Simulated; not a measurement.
# Geometry relaxation, with input and output: Li8ScNb7HO24 (part 1 of 6)

System: Li8ScNb7HO24 (defect cell, 41 atoms in the cell).
Method: DFT PBE, scalar-relativistic, plane waves, PAW, spin-polarised.

The structure derives from an entry of the Crystallography Open Database.

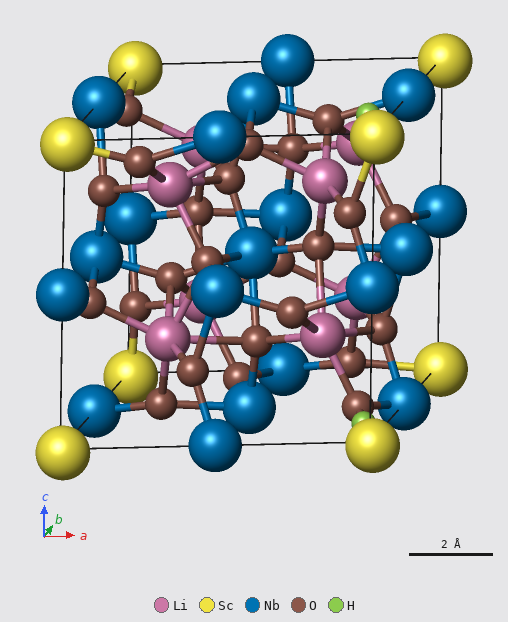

Fig. 1: The input geometry (ball-and-stick view of the cell of the calculation, seen slightly off an axis). An atom can appear more than once, as a periodic image.

Summary:

| quantity | value |
| --- | --- |
| outcome | converged |
| electrons treated | 271 |
| free energy | −49316.2711 eV |
| Fermi energy | 6.952 eV |
| gap on the k-point mesh | 0.17 eV |
| net moment of the cell | −1.00 μB |
| integrated absolute moment | 1.14 μB |
| final volume | 435.81 Å³ |
| largest force (length of the vector) at the end | 0.029 eV/Å |
| hardware | 8 threads of Arm Neoverse V1, 24 GiB of memory available, shared host |
| wall time | 9.3 min (CPU time 72 min) |
| peak memory | 3.3 GiB |

Input file:
```yaml
crystal:
  lattice:
    - [-5.1895018167, -2.9961602708, 4.6714923687]
    - [5.1895018167, -2.9961602708, 4.6714923687]
    - [0.0, 5.9923205416, 4.6714923687]
  atoms:
    - { symbol: Li, position: [0.2816005315, 0.2816005315, 0.2816005315] }
    - { symbol: Li, position: [0.7816005315, 0.7816005315, 0.2816005315] }
    - { symbol: Li, position: [0.7816005315, 0.2816005315, 0.7816005315] }
    - { symbol: Li, position: [0.2816005315, 0.7816005315, 0.7816005315] }
    - { symbol: Li, position: [0.7816005315, 0.7816005315, 0.7816005315] }
    - { symbol: Li, position: [0.2816005315, 0.2816005315, 0.7816005315] }
    - { symbol: Li, position: [0.2816005315, 0.7816005315, 0.2816005315] }
    - { symbol: Li, position: [0.7816005315, 0.2816005315, 0.2816005315] }
    - { symbol: Sc, position: [0.0133333791, -0.0203234817, -0.0071198103], spin: 0.5 }
    - { symbol: Nb, position: [0.5004548846, 0.5004548846, 0.0004548846] }
    - { symbol: Nb, position: [0.5004548846, 0.0004548846, 0.5004548846] }
    - { symbol: Nb, position: [0.0004548846, 0.5004548846, 0.5004548846] }
    - { symbol: Nb, position: [0.5004548846, 0.5004548846, 0.5004548846] }
    - { symbol: Nb, position: [0.0004548846, 0.0004548846, 0.5004548846] }
    - { symbol: Nb, position: [0.0004548846, 0.5004548846, 0.0004548846] }
    - { symbol: Nb, position: [0.5004548846, 0.0004548846, 0.0004548846] }
    - { symbol: O, position: [0.5396580049, 0.4157946209, 0.2343069581] }
    - { symbol: O, position: [0.0396580049, 0.9157946209, 0.2343069581] }
    - { symbol: O, position: [0.0396580049, 0.4157946209, 0.7343069581] }
    - { symbol: O, position: [0.5396580049, 0.9157946209, 0.7343069581] }
    - { symbol: O, position: [0.2343069581, 0.5396580049, 0.4157946209] }
    - { symbol: O, position: [0.7343069581, 0.0396580049, 0.4157946209] }
    - { symbol: O, position: [0.7343069581, 0.5396580049, 0.9157946209] }
    - { symbol: O, position: [0.2343069581, 0.0396580049, 0.9157946209] }
    - { symbol: O, position: [0.4157946209, 0.2343069581, 0.5396580049] }
    - { symbol: O, position: [0.9157946209, 0.7343069581, 0.5396580049] }
    - { symbol: O, position: [0.8988625681, 0.2810773728, 0.047498629] }
    - { symbol: O, position: [0.4157946209, 0.7343069581, 0.0396580049] }
    - { symbol: O, position: [0.7343069581, 0.4157946209, 0.5396580049] }
    - { symbol: O, position: [0.2343069581, 0.9157946209, 0.5396580049] }
    - { symbol: O, position: [0.2343069581, 0.4157946209, 0.0396580049] }
    - { symbol: O, position: [0.7343069581, 0.9157946209, 0.0396580049] }
    - { symbol: O, position: [0.4157946209, 0.5396580049, 0.7343069581] }
    - { symbol: O, position: [0.9157946209, 0.0396580049, 0.7343069581] }
    - { symbol: O, position: [0.9157946209, 0.5396580049, 0.2343069581] }
    - { symbol: O, position: [0.4157946209, 0.0396580049, 0.2343069581] }
    - { symbol: O, position: [0.5396580049, 0.7343069581, 0.4157946209] }
    - { symbol: O, position: [0.0396580049, 0.2343069581, 0.4157946209] }
    - { symbol: O, position: [0.0396580049, 0.7343069581, 0.9157946209] }
    - { symbol: O, position: [0.5396580049, 0.2343069581, 0.9157946209] }
    - { symbol: H, position: [-0.0520344789, 0.1454431702, 0.0247608192] }
  host:
    lattice:
      - [2.5947509083, 1.4980801354, 4.6714923687]
      - [-2.5947509083, 1.4980801354, 4.6714923687]
      - [0.0, -2.9961602708, 4.6714923687]
    atoms:
      - { symbol: Li, position: [0.2816005315, 0.2816005315, 0.2816005315] }
      - { symbol: Li, position: [0.7816005315, 0.7816005315, 0.7816005315] }
      - { symbol: Nb, position: [0.0004548846, 0.0004548846, 0.0004548846] }
      - { symbol: Nb, position: [0.5004548846, 0.5004548846, 0.5004548846] }
      - { symbol: O, position: [0.110443574, 0.3581703422, 0.7211456677] }
      - { symbol: O, position: [0.7211456677, 0.110443574, 0.3581703422] }
      - { symbol: O, position: [0.3581703422, 0.7211456677, 0.110443574] }
      - { symbol: O, position: [0.2211456677, 0.8581703422, 0.610443574] }
      - { symbol: O, position: [0.8581703422, 0.610443574, 0.2211456677] }
      - { symbol: O, position: [0.610443574, 0.2211456677, 0.8581703422] }
basis:
  ecutwfc: 420
  xc_grid: 2
kpoints:
  mp_grid: { grid: [2, 2, 2], shift: [0.0, 0.0, 0.0] }
hamiltonian:
  xc: pbe
scf:
  occupations: { method: gaussian, width: 0.01 }
output:
  forces: true
  stress: false
  eigenvalues: true
  populations: true
  charged_corrections: { defect_position: [0.00045488, 0.00045488, 0.00045488] }
  write_density: true
  write_potential: true
  elf: true
  volumetric_format: npy
magnetization:
  spin_polarized: true
relax:
  adjacent_minimum: "off"
  f_tol: 0.025
  max_steps: 60
```

Launched with:
```bash
dft run input.yaml --threads 8 --pin off --max-ram 22528MiB --backend cpu --events-out ev --progress --plain --runs-dir out
```

What the program printed:
```
Engine: dft, aarch64-unknown-linux-gnu
Pseudopotentials: kind: paw
Pseudopotential: Li, paw, valence charge 3, recommended cutoff 420 eV (normal), Li.paw
Pseudopotential: Sc, paw, valence charge 11, recommended cutoff 420 eV (normal), Sc.paw
Pseudopotential: Nb, paw, valence charge 13, recommended cutoff 420 eV (normal), Nb.paw
Pseudopotential: O, paw, valence charge 6, recommended cutoff 420 eV (normal), O.paw
Pseudopotential: H, paw, valence charge 1, recommended cutoff 420 eV (normal), H.paw
Functional definition: PBE
  parameter kappa = 0.804
  parameter beta = 0.06672455060314922
  exchange = pbe_x(kappa = kappa, mu = beta*pi^2/3)
  correlation = pbe_c(beta = beta)
Crystal: 41 atoms, lattice volume = 435.810 Å³
Basis set: ecut = 420 eV, 8559 PW (Γ), exchange–correlation on 108×108×108 points (8 copies of the dense FFT grid, shifted against one another)
Bands: 177, of which v1, the nominal top of the filled ones, is band 136 counted from 1 (135 counted from 0)
Symmetry: 1 space group operations
Space group: P1 (ITA 1), of the structure as read, at distance tolerance 7.6e-5 Å
Magnetic group: BNS 1.1 (UNI 1), of the structure as read, at distance tolerance 7.6e-5 Å
k-points: 8
Non-local potential: Li, projectors of the file, l = 0: 3, l = 1: 2, l = 2: 1
Non-local potential: Sc, projectors of the file, l = 0: 3, l = 1: 2, l = 2: 3, l = 3: 1
Non-local potential: Nb, projectors of the file, l = 0: 3, l = 1: 2, l = 2: 2, l = 3: 1
Non-local potential: O, projectors of the file, l = 0: 2, l = 1: 2, l = 2: 1
Non-local potential: H, projectors of the file, l = 0: 2, l = 1: 1
PAW form: soft (Blöchl's): semilocal exchange-correlation on the pseudo side does not see the compensation charge
PAW one-centre angular grid: Li, 110 points (default); XC on 64 Gauss nodes
PAW one-centre angular grid: Sc, 590 points (default); XC on 64 Gauss nodes
PAW one-centre angular grid: Nb, 590 points (default); XC on 64 Gauss nodes
PAW one-centre angular grid: O, 110 points (default); XC on 64 Gauss nodes
PAW one-centre angular grid: H, 110 points (default); XC on 64 Gauss nodes
Initial density: superposition of atomic densities (chi_scale 0.1, normalization cell, long waves kept (reshape's long-wave potential 0.04 eV rms))
Starting moments: Σ|m| = 0.5 μB on 1 of 41 sites
Initial wavefunctions: pseudopotential atomic-orbital guess
Functional: x = pbe(κ = 0.804, μ = 0.2195149727645171), c = pbe(β = 0.06672455060314922)
SCF iter   1: F=—  HF=-49318.354160 eV  |F-HF|=—  |Δ(HF+E_count)|=         —  Δρ=4.59e-2 (↑4.42e-2 ↓4.59e-2)  dr2=4.18e1  dr2_m=5.68e-2  M=0.033 μB ∫|m|=0.215 μB  β_m=0.30  ethr=3.10e-3  ⟨swp⟩=5.4  Hψ=9567  notcnv=0  defer=254
Mixer restart at iter 1: flushing history
preconditioner: auto → Kerker (q_TF=auto, 2.521 Å⁻¹)  [metal: Δε(μ)=0.002 eV  Ē_g=12.430 eV  σ=0.010 eV  W_gap=0.10  n_scr=110 (ndim 8)  ℏωp=24.6 eV  f_vac=0.000  D(μ)=41.33/eV (n_scr^D=504)]
spin=Collinear: Kerker preconditioning applied to the charge; magnetization (m = ρ↑ − ρ↓) channel mixes plain (no charge-response kernel on spin).
SCF iter   2: F=—  HF=-49312.844222 eV  |F-HF|=—  |Δ(HF+E_count)|=    5.51e0  Δρ=2.73e-2 (↑2.57e-2 ↓2.73e-2)  dr2=1.45e1  dr2_m=3.04e-2  M=0.051 μB ∫|m|=0.191 μB  β_m=0.45  ethr=3.10e-3  ⟨swp⟩=2.0  Hψ=4273  notcnv=0  defer=551
SCF iter   3: F=—  HF=-49311.440222 eV  |F-HF|=—  |Δ(HF+E_count)|=    1.40e0  Δρ=1.38e-2 (↑1.37e-2 ↓1.38e-2)  dr2=3.02e0  dr2_m=8.19e-3  M=-0.070 μB ∫|m|=0.162 μB  β_m=0.62  ethr=3.10e-3  ⟨swp⟩=2.0  Hψ=4521  notcnv=0  defer=551
SCF iter   4: F=—  HF=-49311.536407 eV  |F-HF|=—  |Δ(HF+E_count)|=   9.62e-2  Δρ=1.28e-2 (↑1.28e-2 ↓1.19e-2)  dr2=3.70e0  dr2_m=1.99e-3  M=-0.021 μB ∫|m|=0.068 μB  β_m=0.52  ethr=1.11e-3  ⟨swp⟩=2.4  Hψ=4840  notcnv=0  defer=530
SCF iter   5: F=—  HF=-49311.109776 eV  |F-HF|=—  |Δ(HF+E_count)|=   4.27e-1  Δρ=5.63e-3 (↑5.63e-3 ↓5.22e-3)  dr2=6.93e-1  dr2_m=5.66e-3  M=-0.270 μB ∫|m|=0.281 μB  β_m=0.67  ethr=1.11e-3  ⟨swp⟩=2.0  Hψ=3775  notcnv=0  defer=530
SCF iter   6: F=—  HF=-49311.154556 eV  |F-HF|=—  |Δ(HF+E_count)|=   4.48e-2  Δρ=7.85e-3 (↑7.85e-3 ↓3.93e-3)  dr2=4.88e-1  dr2_m=5.58e-2  M=-0.569 μB ∫|m|=0.585 μB  β_m=0.60  ethr=2.56e-4  ⟨swp⟩=2.0  Hψ=4149  notcnv=0  defer=532
SCF iter   7: F=—  HF=-49311.160741 eV  |F-HF|=—  |Δ(HF+E_count)|=         —  Δρ=5.65e-3 (↑5.65e-3 ↓3.94e-3)  dr2=8.74e-2  dr2_m=7.67e-2  M=-0.992 μB ∫|m|=1.012 μB  β_m=0.60  ethr=1.80e-4  ⟨swp⟩=2.0  Hψ=3510  notcnv=0  defer=533
Mixer restart at iter 7: flushing history
SCF iter   8: F=—  HF=-49311.207514 eV  |F-HF|=—  |Δ(HF+E_count)|=         —  Δρ=3.63e-3 (↑3.63e-3 ↓2.73e-3)  dr2=3.77e-2  dr2_m=3.38e-2  M=-1.000 μB ∫|m|=1.092 μB  β_m=0.60  ethr=3.22e-5  ⟨swp⟩=2.0  Hψ=4333  notcnv=0  defer=534
Mixer restart at iter 8: flushing history
SCF iter   9: F=—  HF=-49311.212962 eV  |F-HF|=—  |Δ(HF+E_count)|=   5.45e-3  Δρ=2.36e-3 (↑2.36e-3 ↓1.46e-3)  dr2=2.18e-2  dr2_m=1.23e-2  M=-1.000 μB ∫|m|=1.124 μB  β_m=0.80  ethr=1.39e-5  ⟨swp⟩=2.0  Hψ=4244  notcnv=0  defer=534
SCF iter  10: F=—  HF=-49311.217128 eV  |F-HF|=—  |Δ(HF+E_count)|=   4.17e-3  Δρ=1.31e-3 (↑1.31e-3 ↓9.87e-4)  dr2=2.29e-2  dr2_m=1.34e-3  M=-1.000 μB ∫|m|=1.157 μB  β_m=0.74  ethr=8.04e-6  ⟨swp⟩=2.0  Hψ=4371  notcnv=0  defer=534
SCF iter  11: F=—  HF=-49311.213504 eV  |F-HF|=—  |Δ(HF+E_count)|=   3.62e-3  Δρ=3.89e-4 (↑3.89e-4 ↓3.08e-4)  dr2=3.57e-3  dr2_m=1.06e-4  M=-1.000 μB ∫|m|=1.169 μB  β_m=0.84  ethr=8.04e-6  ⟨swp⟩=2.0  Hψ=4267  notcnv=0  defer=534
SCF iter  12: F=—  HF=-49311.213997 eV  |F-HF|=—  |Δ(HF+E_count)|=   4.92e-4  Δρ=4.89e-4 (↑4.89e-4 ↓2.21e-4)  dr2=1.35e-3  dr2_m=3.03e-4  M=-1.000 μB ∫|m|=1.165 μB  β_m=0.92  ethr=1.32e-6  ⟨swp⟩=2.0  Hψ=4169  notcnv=0  defer=534
SCF iter  13: F=—  HF=-49311.214512 eV  |F-HF|=—  |Δ(HF+E_count)|=   5.16e-4  Δρ=3.38e-4 (↑3.38e-4 ↓1.61e-4)  dr2=8.47e-4  dr2_m=1.24e-4  M=-1.000 μB ∫|m|=1.164 μB  β_m=0.96  ethr=4.98e-7  ⟨swp⟩=2.0  Hψ=4212  notcnv=0  defer=534
SCF iter  14: F=—  HF=-49311.214567 eV  |F-HF|=—  |Δ(HF+E_count)|=   5.44e-5  Δρ=2.14e-4 (↑2.14e-4 ↓1.77e-4)  dr2=7.26e-4  dr2_m=9.59e-6  M=-1.000 μB ∫|m|=1.166 μB  β_m=0.81  ethr=3.13e-7  ⟨swp⟩=2.0  Hψ=4328  notcnv=0  defer=534
SCF iter  15: F=—  HF=-49311.214479 eV  |F-HF|=—  |Δ(HF+E_count)|=   8.83e-5  Δρ=9.47e-5 (↑9.47e-5 ↓4.24e-5)  dr2=1.06e-4  dr2_m=9.59e-6  M=-1.000 μB ∫|m|=1.168 μB  β_m=0.91  ethr=2.68e-7  ⟨swp⟩=2.0  Hψ=4035  notcnv=0  defer=534
SCF iter  16: F=—  HF=-49311.214501 eV  |F-HF|=—  |Δ(HF+E_count)|=   2.24e-5  Δρ=3.84e-5 (↑3.84e-5 ↓2.80e-5)  dr2=2.21e-5  dr2_m=1.08e-6  M=-1.000 μB ∫|m|=1.167 μB  β_m=0.94  ethr=3.90e-8  ⟨swp⟩=2.0  Hψ=4133  notcnv=0  defer=534
SCF iter  17: F=—  HF=-49311.214503 eV  |F-HF|=—  |Δ(HF+E_count)|=   1.65e-6  Δρ=4.03e-5 (↑4.03e-5 ↓3.33e-5)  dr2=2.59e-5  dr2_m=4.05e-7  M=-1.000 μB ∫|m|=1.167 μB  β_m=0.76  ethr=8.16e-9  ⟨swp⟩=2.0  Hψ=4334  notcnv=0  defer=534
SCF iter  18: F=—  HF=-49311.214499 eV  |F-HF|=—  |Δ(HF+E_count)|=   3.45e-6  Δρ=4.15e-5 (↑4.15e-5 ↓8.18e-6)  dr2=1.09e-5  dr2_m=1.61e-6  M=-1.000 μB ∫|m|=1.167 μB  β_m=0.88  ethr=5.77e-9  ⟨swp⟩=15.1  Hψ=22828  notcnv=0
SCF iter  19: F=—  HF=-49311.214499 eV  |F-HF|=—  |Δ(HF+E_count)|=   3.76e-7  Δρ=1.24e-5 (↑1.24e-5 ↓5.84e-6)  dr2=1.64e-6  dr2_m=1.48e-7  M=-1.000 μB ∫|m|=1.167 μB  β_m=0.94  ethr=4.03e-9  ⟨swp⟩=9.1  Hψ=17002  notcnv=0
SCF iter  20: F=-49311.214498 eV  HF=-49311.214499 eV  |F-HF|=1.32e-6  |Δ(HF+E_count)|=   5.00e-8  Δρ=1.44e-5 (↑1.44e-5 ↓7.45e-6)  dr2=1.64e-6  dr2_m=1.14e-7  M=-1.000 μB ∫|m|=1.167 μB  ethr=6.05e-10  ⟨swp⟩=8.4  Hψ=15538  notcnv=0
SCF 1 converged in 20 iterations: F = -49311.214498 eV  dr2 = 1.64e-6
  greatest PAW one-centre occupation: 1.000 electrons in one spin orbital (limit 2), on the Li atom at site 7 (counted from 0), in its partial waves of l = 0
relax step   1: F+E_penalty+E_count = -49311.21449755 eV  Δ(F+E_penalty+E_count) = +0.000e0 eV  max|allowed force component| = 1.134e1 eV/Å  Δτ_max = 0.0000 Å  (20 SCF iters, dr2 threshold 1.56e-5 eV, accepted)
Initial density: handed on by an earlier stage of this run
Starting moments: Σ|m| = 0.5 μB on 1 of 41 sites; this step starts from the density that it was given
Initial wavefunctions: those handed on with the density
iter 1 solved again at ethr=1.95e-4 eV; its pass at ethr=3.10e-3 eV (dr2=5.27e-1 eV) is discarded
SCF iter   1: F=—  HF=-49313.565036 eV  |F-HF|=—  |Δ(HF+E_count)|=         —  Δρ=7.71e-3 (↑7.40e-3 ↓7.71e-3)  dr2=5.33e-1  dr2_m=2.95e-2  M=-1.000 μB ∫|m|=1.176 μB  β_m=0.30  ethr=1.95e-4  ⟨swp⟩=1.1  Hψ=9875  notcnv=0  defer=371
preconditioner: auto → Resta (q_TF=auto, 2.521 Å⁻¹)  ε∞=5.4  [insulator: Δε(μ)=0.057 eV  Ē_g=11.674 eV  σ=0.010 eV  W_gap=1.00  n_scr=110 (ndim 8)  ℏωp=24.6 eV  f_vac=0.021  D(μ)=0.00/eV (n_scr^D=0)  ε∞_Penn≈5.4]
spin=Collinear: Resta preconditioning applied to the charge; magnetization (m = ρ↑ − ρ↓) channel mixes plain (no charge-response kernel on spin).
SCF iter   2: F=—  HF=-49313.558124 eV  |F-HF|=—  |Δ(HF+E_count)|=   6.91e-3  Δρ=5.13e-3 (↑4.95e-3 ↓5.13e-3)  dr2=2.13e-1  dr2_m=1.65e-2  M=-1.000 μB ∫|m|=1.171 μB  β_m=0.53  ethr=1.95e-4  ⟨swp⟩=2.1  Hψ=4504  notcnv=0  defer=441
SCF iter   3: F=—  HF=-49313.579348 eV  |F-HF|=—  |Δ(HF+E_count)|=   2.12e-2  Δρ=1.58e-3 (↑1.58e-3 ↓1.37e-3)  dr2=2.77e-2  dr2_m=1.86e-3  M=-1.000 μB ∫|m|=1.162 μB  β_m=0.60  ethr=7.87e-5  ⟨swp⟩=2.0  Hψ=4530  notcnv=0  defer=541
SCF iter   4: F=—  HF=-49313.577335 eV  |F-HF|=—  |Δ(HF+E_count)|=   2.01e-3  Δρ=5.05e-4 (↑5.05e-4 ↓4.62e-4)  dr2=3.20e-3  dr2_m=8.77e-5  M=-1.000 μB ∫|m|=1.159 μB  β_m=0.62  ethr=1.02e-5  ⟨swp⟩=2.3  Hψ=5206  notcnv=0  defer=544
SCF iter   5: F=—  HF=-49313.577445 eV  |F-HF|=—  |Δ(HF+E_count)|=   1.09e-4  Δρ=2.69e-4 (↑2.69e-4 ↓2.06e-4)  dr2=6.76e-4  dr2_m=4.16e-5  M=-1.000 μB ∫|m|=1.159 μB  β_m=0.62  ethr=1.18e-6  ⟨swp⟩=2.0  Hψ=4506  notcnv=0  defer=544
SCF iter   6: F=—  HF=-49313.577639 eV  |F-HF|=—  |Δ(HF+E_count)|=   1.95e-4  Δρ=1.60e-4 (↑1.60e-4 ↓9.52e-5)  dr2=1.58e-4  dr2_m=2.63e-5  M=-1.000 μB ∫|m|=1.159 μB  β_m=0.78  ethr=2.50e-7  ⟨swp⟩=2.0  Hψ=4378  notcnv=0  defer=544
SCF iter   7: F=—  HF=-49313.577726 eV  |F-HF|=—  |Δ(HF+E_count)|=   8.62e-5  Δρ=9.16e-5 (↑9.16e-5 ↓8.26e-5)  dr2=1.14e-4  dr2_m=1.29e-6  M=-1.000 μB ∫|m|=1.160 μB  β_m=0.66  ethr=5.84e-8  ⟨swp⟩=2.0  Hψ=4888  notcnv=0  defer=544
SCF iter   8: F=-49313.577706 eV  HF=-49313.577714 eV  |F-HF|=7.38e-6  |Δ(HF+E_count)|=   1.22e-5  Δρ=3.93e-5 (↑3.93e-5 ↓1.85e-5)  dr2=1.24e-5  dr2_m=9.77e-7  M=-1.000 μB ∫|m|=1.160 μB  ethr=3.69e-8  ⟨swp⟩=15.2  Hψ=22983  notcnv=0
SCF 2 converged in 8 iterations: F = -49313.577706 eV  dr2 = 1.24e-5
[... from here on the iterations of each SCF are left out, up to the last one ...]
relax step   2: F+E_penalty+E_count = -49313.57770614 eV  Δ(F+E_penalty+E_count) = -2.363e0 eV  max|allowed force component| = 5.155e0 eV/Å  Δτ_max = 0.1767 Å  (8 SCF iters, dr2 threshold 1.00e-4 eV, accepted)
[... from here on the SCF iterations and repeated set-up lines of each step are left out, up to the last step ...]
SCF 3 converged in 9 iterations: F = -49314.463516 eV  dr2 = 1.74e-5
relax step   3: F+E_penalty+E_count = -49314.46351588 eV  Δ(F+E_penalty+E_count) = -8.858e-1 eV  max|allowed force component| = 2.350e0 eV/Å  Δτ_max = 0.1949 Å  (9 SCF iters, dr2 threshold 1.00e-4 eV, accepted)
SCF 4 converged in 8 iterations: F = -49314.745548 eV  dr2 = 6.65e-6
relax step   4: F+E_penalty+E_count = -49314.74554788 eV  Δ(F+E_penalty+E_count) = -2.820e-1 eV  max|allowed force component| = 7.855e-1 eV/Å  Δτ_max = 0.2000 Å  (8 SCF iters, dr2 threshold 1.00e-4 eV, accepted)
SCF 5 converged in 9 iterations: F = -49314.952134 eV  dr2 = 7.60e-6
relax step   5: F+E_penalty+E_count = -49314.95213420 eV  Δ(F+E_penalty+E_count) = -2.066e-1 eV  max|allowed force component| = 1.414e0 eV/Å  Δτ_max = 0.1952 Å  (9 SCF iters, dr2 threshold 6.89e-5 eV, accepted)
SCF 6 converged in 8 iterations: F = -49315.155016 eV  dr2 = 5.27e-6
relax step   6: F+E_penalty+E_count = -49315.15501633 eV  Δ(F+E_penalty+E_count) = -2.029e-1 eV  max|allowed force component| = 2.007e0 eV/Å  Δτ_max = 0.1956 Å  (8 SCF iters, dr2 threshold 1.00e-4 eV, accepted)
SCF 7 converged in 7 iterations: F = -49315.408837 eV  dr2 = 1.01e-5
```
